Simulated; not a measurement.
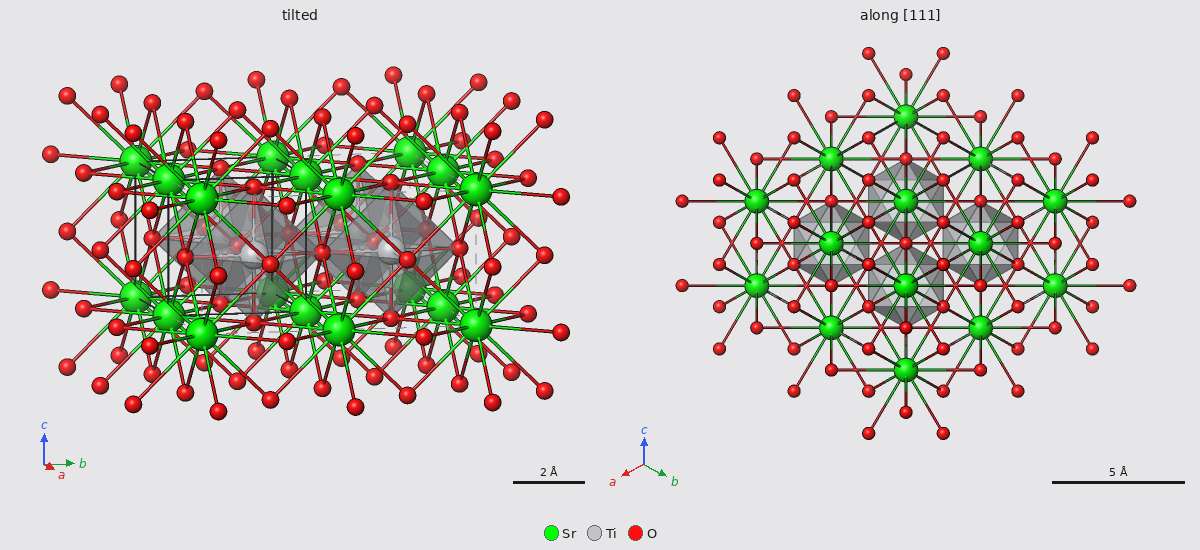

This polyhedral model is shown slightly off an axis and along [111]. The structure is repeated 2×2×1 times; solid lines mark one conventional unit cell. Some neighbours outside the box are added. Cell: a = 4.022 Å, b = 4.022 Å, c = 3.905 Å, α = 90.00°, β = 90.00°, γ = 90.00°.

Chemical formula SrTiO$_{3}$. Space group P4/mmm (No. 123), lattice primitive tetragonal. Cell content 1 Sr, 1 Ti, 3 O; Z = 1. The polyhedra are TiO6 octahedra; they share corners. Sr is coordinated by twelve O in a cuboctahedral arrangement at about 2.8 Å. Around each Ti lie six O in an octahedral arrangement at about 2.0 Å. About every O there are four Sr and two Ti in a distorted octahedral arrangement (about 2.8 Å to Sr, 2.0 Å to Ti). The bonds build a three-dimensional framework.

The structure comes from a structure as deposited in the Crystallography Open Database. The cell was then strained or its atoms displaced on purpose. The program was used for an electronic-structure calculation on it.

At this level of theory the cell isn't at rest (stretched, at -5 GPa), so its distances can differ from those at equilibrium, the more so the softer the solid.

Time and hardware: the run behind this (5 atoms in its input) needed 3.2 s on 2 threads of Arm Neoverse V1, with a peak memory of 0.41 GiB. Command: `dft run input.yaml --threads 2 --pin off --max-ram 6144MiB --backend cpu --events-out ev --progress --plain --runs-dir out`. The host was shared, so the time is rough. The program was a development build.
